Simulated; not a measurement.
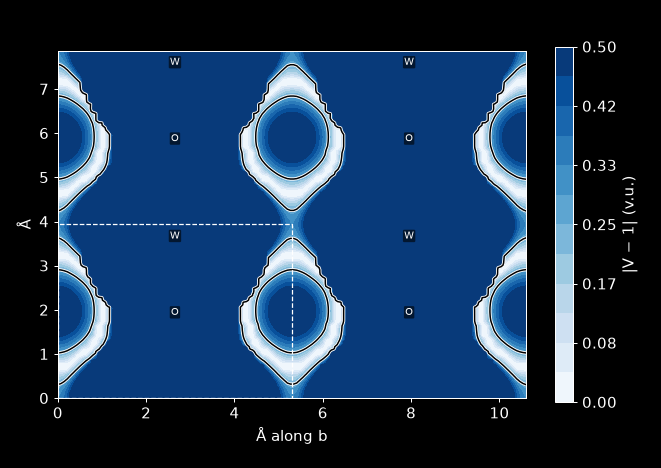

Bond-valence mismatch |V − 1| for Li+ in WO3 (P4/nmm) on the section x = 0.000 (parallel to b and c; the dashed line is one cell); the black line is the 0.25 v.u. contour, and values above the scale's top are cut off.

At each point the valence sum V of a Li+ ion is computed from the anions within 5 Å (s = exp((R0 − d)/b), R0 fitted to published crystal structures with b = 0.37 Å; R0: Li+–O 1.449 Å). Points too close to the other cations are excluded (2.1 Å from W). Li+ is a guest here, not part of the formula. This is an empirical screen for pathways, not an energy calculation.

The cell is taken from a calculation's input that goes back to an entry of the Crystallography Open Database (an earlier step may have relaxed or displaced it).

```
W O
1.0
     5.30310    0.00000    0.00000
     0.00000    5.30310    0.00000
     0.00000    0.00000    3.93480
W O
2 6
Direct
  0.00000 0.50000 0.93360
  0.50000 0.00000 0.06640
  0.75000 0.25000 0.00000
  0.25000 0.25000 0.00000
  0.25000 0.75000 0.00000
  0.75000 0.75000 0.00000
  0.00000 0.50000 0.49400
  0.50000 0.00000 0.50600
```

> In the whole crystal, how are the regions below 0.25 v.u. connected?

The regions form a two-dimensional network in layers parallel to (001).

> At which mismatch do paths open?

From a mismatch of about 0.20 v.u. the regions form a two-dimensional network in layers parallel to (001). From a mismatch of about 0.35 v.u. the regions form a three-dimensional network. These are grid estimates, good to about 0.1 v.u.

The PBE single point behind this (16 atoms in its input) took 4.1 s of wall time on 4 threads (processor not recorded). The command was `dft run input.yaml --threads 4 --pin off --max-ram 5120MiB --backend cpu --events-out ev --progress --plain --runs-dir out`. The program was a development build.
